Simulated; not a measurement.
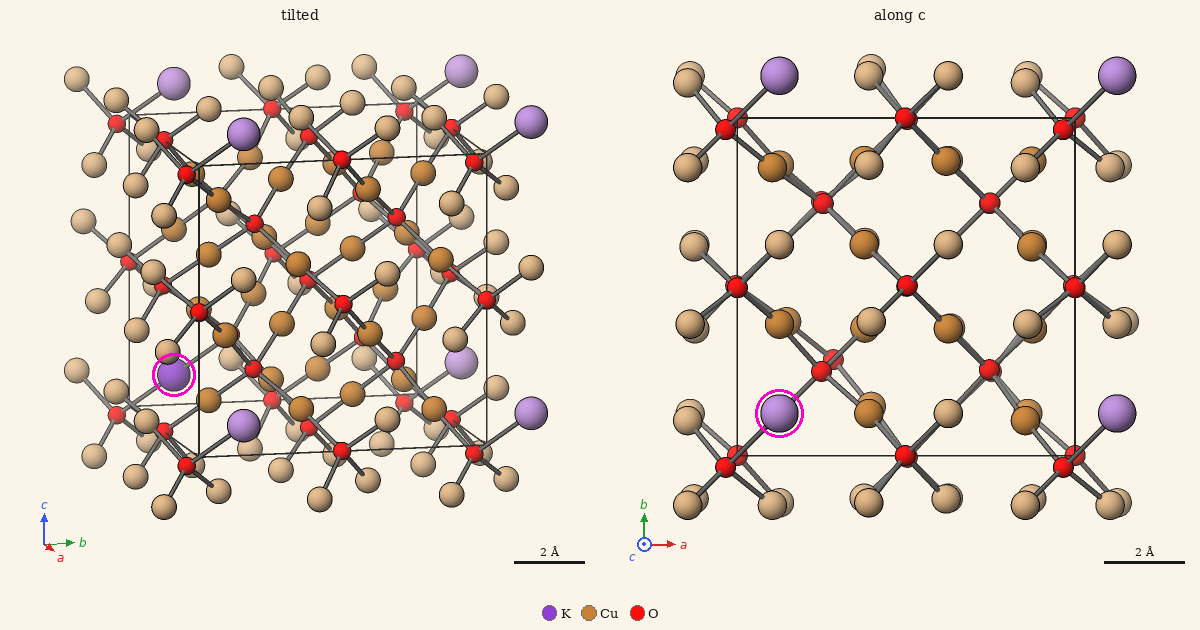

The image is a ball-and-stick drawing of a crystal, viewed slightly off an axis and along the c axis. Lines trace the edges of the simulation cell. Every bond is drawn to its end, so some atoms lie outside the box, in fainter colours.

Lattice: a = 8.520 Å, b = 8.520 Å, c = 8.520 Å, α = 90.00°, β = 90.00°, γ = 90.00°.

The composition is KCu31O16.

> What lattice type does the structure have?

Rhombohedral (trigonal R) lattice; the crystal system is trigonal.

> One atom is circled. What is it, and what surrounds it?

It is the only potassium atom in the cell, bonded to two O in a linear arrangement at about 2.4 Å.

> State the coordination numbers.

Going by the bonds shown, the numbers of neighbours are K 2, Cu 2 and O 4. Not all metal-metal contacts are counted.

The cell started as a structure as deposited in the Crystallography Open Database, repeated into a supercell with a point defect put in. The atoms were relaxed in a fixed cell with DFT, PBE, plane-wave PAW, scalar-relativistic.

At this level of theory the run's own cell isn't at rest (compressed, at 7 GPa), so its distances can differ from those at equilibrium, the more so the softer the solid.

The run behind this (48 atoms in its input) took 3.2 min (wall time) on 4 threads of Arm Neoverse V1, with a peak memory of 5.1 GiB. Launch command: `dft run input.yaml --threads 4 --pin off --max-ram 8192MiB --backend cpu --events-out ev --progress --plain --runs-dir out`. The host was shared, and the program was a development build.
